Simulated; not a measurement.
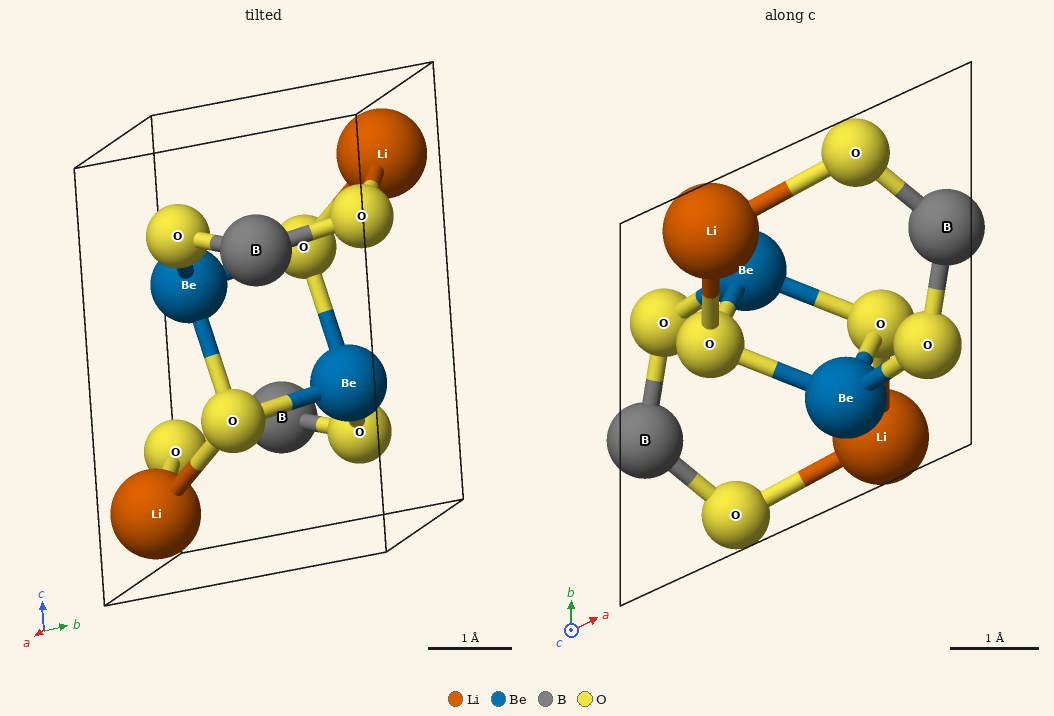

Shown here is a ball-and-stick view of the crystal, taken slightly off an axis and along the c axis. The conventional unit cell is outlined; an atom on or near a face, edge or corner is repeated at each equivalent position. Cell: a = 4.66 Å, b = 4.72 Å, c = 5.93 Å, α = 68.22°, β = 72.01°, γ = 61.02°.

The picture shows a measured structure from the Crystallography Open Database, scaled to 102.0 % of the listed volume; the geometry isn't optimised. It was the input of a calculation with the program.

> In words:

The stoichiometry is LiBeBO₃. The structure has P-1 (No. 2) symmetry and a primitive triclinic lattice. With Z = 2, the cell contains 2 Li, 2 Be, 2 B, 6 O. The neighbours of Li are four O in a distorted tetrahedral arrangement at about 1.9 to 2.1 Å. Each Be atom has four O in a distorted tetrahedral arrangement at about 1.6 to 1.8 Å around it. B bonds to three O in a trigonal planar arrangement at about 1.4 Å. O takes three kinds of site: 2i with two Li, one Be and one B (about 2.0 to 2.1 Å to Li, 1.6 Å to Be, 1.4 Å to B); 2i with one Li, one Be and one B (about 1.9 Å to Li, 1.6 Å to Be, 1.4 Å to B); 2i with two Be, one Li and one B (about 1.7 to 1.8 Å to Be, 2.0 Å to Li, 1.4 Å to B). With all bonds counted the structure is a three-dimensional framework. Leaving out the bonds to Li, what remains is BeBO3 layers parallel to (001).

Method used: unnamed code, DFT, PAW plane waves, PBE. It ran with plane waves up to 420 eV, 5×5×4 k-mesh, Fermi-Dirac smearing of 0.1 eV, no spin polarisation.

> Is the electronic structure metallic or gapped?

An insulator at this level, with a gap of 6.36 eV on the k-mesh.

> Predict the Bader charges.

Li +0.89 e; Be +1.74 e; B +2.34 e; O -1.68 to -1.64 e.

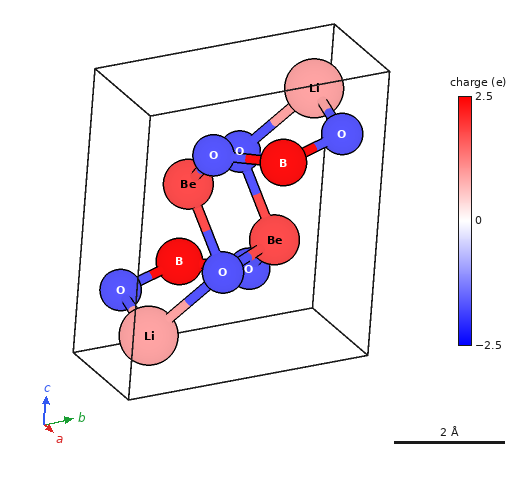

The atoms coloured by those charges. The run's cell of 12 atoms is drawn.

> Is this the optimised geometry for these settings?

No. The largest force is 0.25 eV/Å, on B. The pressure is -0.6 GPa. The stress isn't hydrostatic: its largest component is 1.1 GPa in size.

Time and hardware: the run behind this (12 atoms in its input) took 2 min of wall time on one thread (processor not recorded). The program was a development build.
